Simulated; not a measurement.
Input

```
crystal:
  lattice:
    - [0.0, 2.192684, 2.192684]
    - [2.192684, 0.0, 2.192684]
    - [2.192684, 2.192684, 0.0]
  atoms:
    - { symbol: W, position: [0.0, 0.0, 0.0] }
    - { symbol: C, position: [0.5, 0.5, 0.5] }
basis:
  ecutwfc: 420
kpoints:
  mp_grid: { grid: [20, 20, 20] }
hamiltonian:
  xc: pbesol
scf:
  occupations: { method: gaussian, width: 0.15 }
output:
  forces: true
  stress: true
  eigenvalues: true
  write_density: true
  write_potential: true
  elf: true
  volumetric_format: npy
```

Launched as:

```sh
dft run input.yaml --threads 1 --pin off --max-ram 2560MiB --backend cpu --events-out ev --progress --plain --runs-dir out
```

Below, planes, directions and counts refer to the conventional cell (a = 4.39 Å, b = 4.39 Å, c = 4.39 Å, α = 90.00°, β = 90.00°, γ = 90.00°).

Space group Fm-3m; a cell that goes back to a database of computed crystals (as listed there, or changed since), not necessarily the ambient phase; computed pressure about −10 GPa in this cell.

Computed with DFT PBEsol, scalar-relativistic, plane waves, PAW.

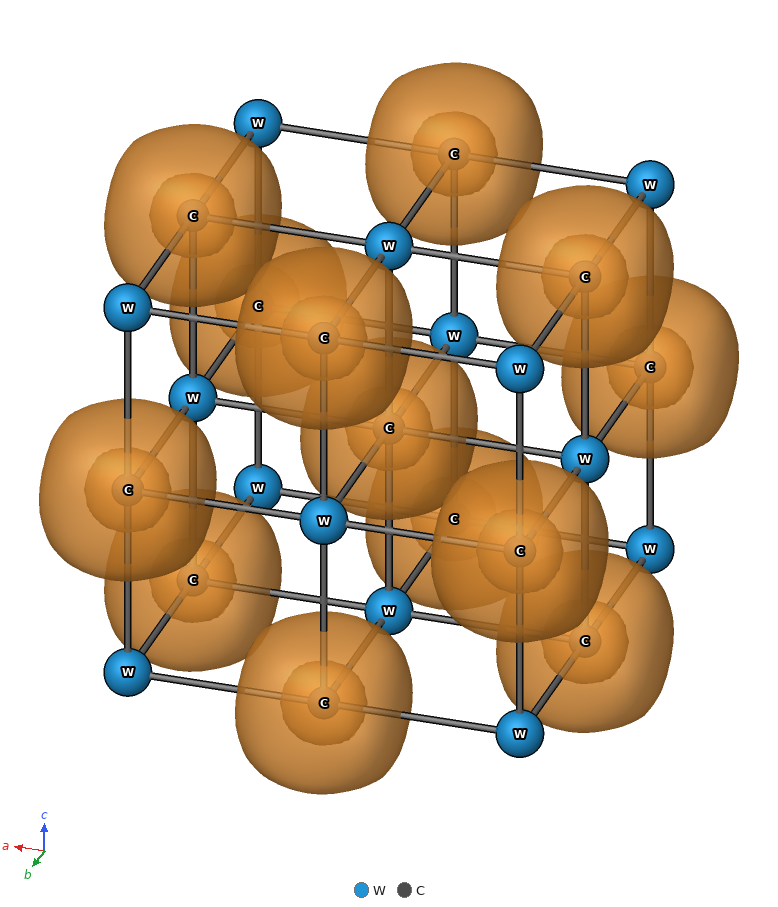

WC. Isosurface of the electron localisation function at 0.6 (orange), seen at an oblique angle. Only the valence region is drawn (cores and ρ < 0.01 e/Å³ removed). Sticks mark near contacts.

In a PAW calculation such maps are meaningful between the atoms, not at the nuclei.

Where are the electrons localised?

The surface consists of four regions wrapped around C (the valence shell of each), counted in one cell of 8 atoms. Regions shared between cells count once.

Values along some short contacts:
W–C (2.19 Å): the ELF peaks at about 0.75 in the valence shell of C, 0.7 Å from its nucleus, and is about 0.25 at the midpoint.

Metal or insulator at this level of theory?

It is metallic or semimetallic at this level of theory: no gap opens.

Time and hardware: a run of the PBEsol single point behind this (2 atoms in its input) took 8.8 s of wall time on one thread of Arm Neoverse V1, with a peak memory of 0.36 GiB. The host was shared, and the program was a development build.
